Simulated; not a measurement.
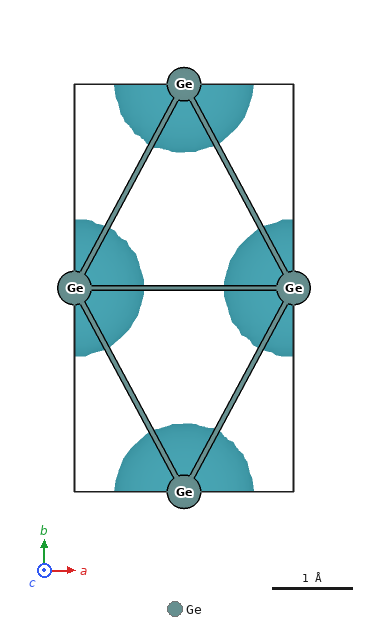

Figure 1: Ge. Isosurface of the valence charge density (pseudo) at 0.6 e/Å³ (cyan), seen along the c axis. Sticks mark near contacts.

Space group Cmmm; a cell that goes back to a database of computed crystals (as listed there, or changed since), not necessarily the ambient phase.

Theory: Kohn-Sham DFT of a periodic cell, r2SCAN, built-in PAW.

In a PAW calculation such maps are meaningful between the atoms, not at the nuclei.

```
CELL_PARAMETERS angstrom
2.73726 0.00000 0.00000
0.00000 5.09486 0.00000
0.00000 0.00000 2.64315
ATOMIC_POSITIONS crystal
Ge 0.00000 0.50000 0.00000
Ge 0.50000 0.00000 0.00000
```

Which contacts does the surface bridge?

At this value the density breaks into separate islands; it holds about 75 % of the electrons treated as valence (semicore included). It bridges none of the near contacts. It is pinched off along the sampled Ge–Ge (2.64 Å), Ge–Ge (2.74 Å) and Ge–Ge (2.89 Å) contacts. On the grid the lowest density along these lines, outside the cores, is 0.36 e/Å³ (Ge–Ge, 2.64 Å), 0.29 e/Å³ (Ge–Ge, 2.74 Å) and 0.19 e/Å³ (Ge–Ge, 2.89 Å).

The r2SCAN single point behind this took 11 s (wall time) on 2 threads of Intel Xeon at 2.5 GHz (Skylake/Cascade Lake), with a peak memory of 0.41 GiB. The command was `dft run input.yaml --threads 2 --pin off --max-ram 5632MiB --backend cpu --events-out ev --progress --plain --runs-dir out`. The host was shared, so the time is rough. The program was a development build.
